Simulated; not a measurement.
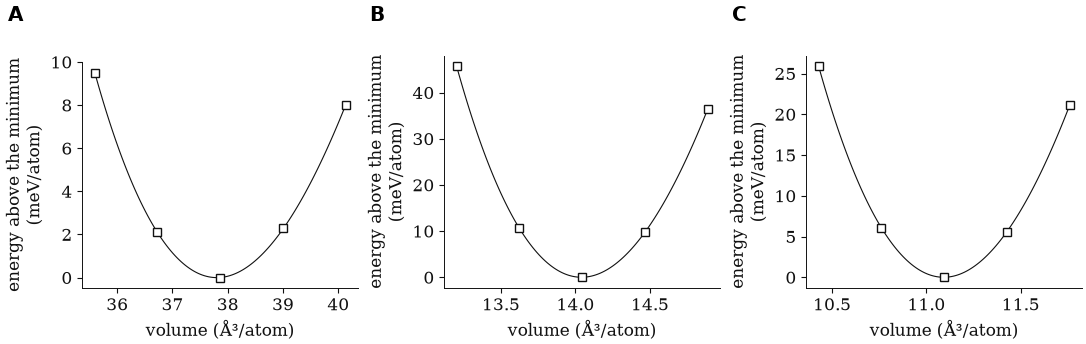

Each panel shows the energy above the minimum against volume for one of these solids: AlCr₂C, P6_3/mmc (No. 194); Cs₂AgBiBr₆, Fm-3m (No. 225); Rh, Fm-3m (No. 225).

Method: third-order Birch-Murnaghan fit to density functional energies at scaled volumes of the given relaxed cell, shape and atoms relaxed at each volume (as far as symmetry leaves them free); energies count from the fitted minimum; plane waves with PAW datasets, Γ-centred k mesh. Level: PBE, no spin polarisation.

Which panel belongs to which solid?

A is Cs₂AgBiBr₆ (energy above the minimum from 0.0 meV/atom to 9.5 meV/atom, V0 37.8 Å³/atom, B0 20.5 GPa); B is Rh (energy above the minimum from 0.0 meV/atom to 45.7 meV/atom, V0 14.04 Å³/atom, B0 258 GPa); C is AlCr₂C (energy above the minimum from 0.0 meV/atom to 25.9 meV/atom, V0 11.09 Å³/atom, B0 187 GPa).

For AlCr₂C, limits of the calculation: no spin polarisation, a magnetic state may lie lower.

Cost: 15 of the runs behind this took 2.2 to 39 s of wall time each (median 13 s), on 1 to 4 threads of various AMD EPYC, Arm Neoverse and Intel Xeon processors. The hosts were shared, and the program was a development build.
